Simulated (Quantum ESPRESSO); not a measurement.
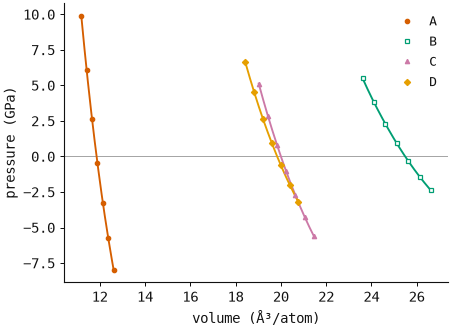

Plotted: pressure against volume, with one curve for each compound, for CdS, GaP, ZnO and ZnS (all in space group P6_3mc (No. 186)). The labels are replaced by letters.

Method: plane-wave DFT, no spin polarisation; energies at scaled volumes of the given cell, shape and fractions fixed, counted from the fit's minimum, third-order Birch-Murnaghan fit (Quantum ESPRESSO 7.5). Level: r2SCAN.

| setting | value |
| --- | --- |
| occupations | Fermi–Dirac |
| smearing width | 0.05 eV |
| potentials | SG15 PBE 1.2 |

**Which letter stands for which compound?**

A: ZnO; B: CdS; C: GaP; D: ZnS.

Note: coarse k mesh; potentials made for another functional; the atomic fractions, and in a volume scan the shape, are frozen while scaling, which makes layered, chain and framework solids too stiff.

Timing: 4 timed runs behind this (r2SCAN equation of state; inputs of 4 atoms) took 2.5 to 16 min of wall time each, on 4 MPI ranks of Arm Neoverse V1 or Intel Xeon 6975P-C (Granite Rapids). The hosts were shared with other jobs, which can slow a run.
